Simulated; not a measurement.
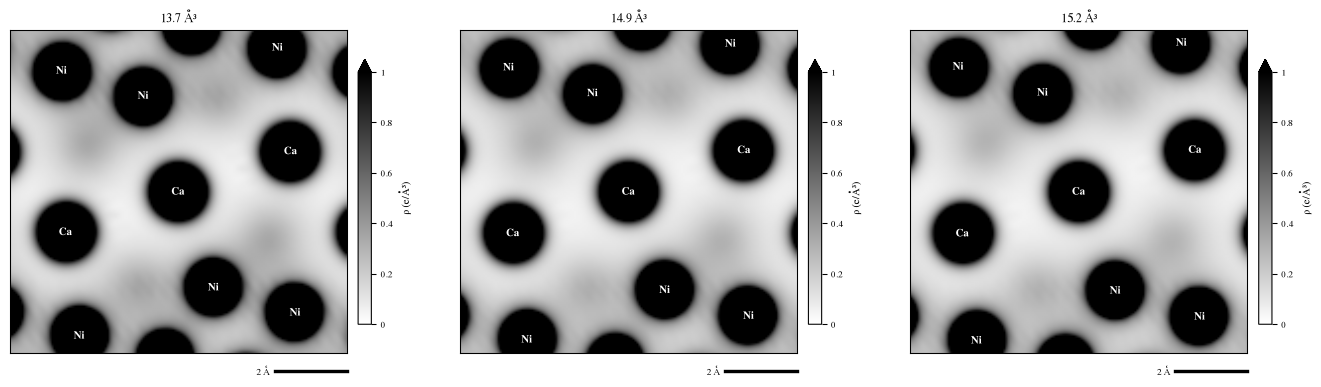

CaNi$_{3}$. The valence electron density of cells scaled evenly to different volumes (given per atom above each panel), on the (101̄) plane of each (indices in the axes of the cell below), at one length scale and on one colour scale.

A structure from a database of computed crystals, not necessarily the ambient phase; spin-polarised.

The calculation used Kohn-Sham DFT of a periodic cell, PBE, built-in PAW small core.

The largest cell:

```
Ni Ca
1.0
     5.07476    0.00000    0.00000
    -2.53738    1.46496    8.15391
     2.53738   -4.39487    0.00000
Ni Ca
9 3
Direct
  0.50000 0.50000 0.50000
  0.33253 0.99760 0.33253
  0.66747 0.00240 0.66747
  0.58020 0.24305 0.58020
  0.58020 0.24305 0.08266
  0.08266 0.24305 0.58020
  0.41980 0.75695 0.41980
  0.41980 0.75695 0.91735
  0.91734 0.75695 0.41980
  0.00000 0.00000 0.00000
  0.14031 0.42092 0.14031
  0.85969 0.57908 0.85969
```

| volume (Å³/atom) | Ni–Ni contact in the plane (Å) | ρ at its midpoint (e/Å³) | pressure (GPa) | largest moment (μB) | 
| --- | --- | --- | --- | --- |
| 13.72 | 2.373 | 0.388 | 8.1 | 0.34 | 
| 14.01 | 2.390 | ? | ? | ? | 
| 14.87 | 2.438 | 0.352 | −1.7 | 0.39 | 
| 15.15 | 2.453 | 0.342 | −3.5 | 0.40 | 

> Estimate the missing row, and compare with the calculation.

Over the known rows ln ρ falls by 1.55 per Å of Ni–Ni distance (a least-squares line), which gives 0.378 e/Å³ at 2.390 Å; the calculation gives 0.381 e/Å³. For the pressure, a straight line in volume between the neighbouring rows gives 5.6 GPa; the calculation gives 5.2, lower because pressure rises ever faster on compression. For the largest moment, a straight line in volume between the neighbouring rows gives 0.35 μB; the calculation gives 0.35.

Time and hardware: 4 timed runs behind this (PBE single point; inputs of 12 atoms) took 58 to 63 s of wall time each, on 2 threads of Intel Xeon 6975P-C (Granite Rapids). Launch command: `dft run input.yaml --threads 2 --pin off --max-ram 5120MiB --backend cpu --events-out ev --progress --plain --runs-dir out`. The hosts were shared with other jobs. The program was a development build.
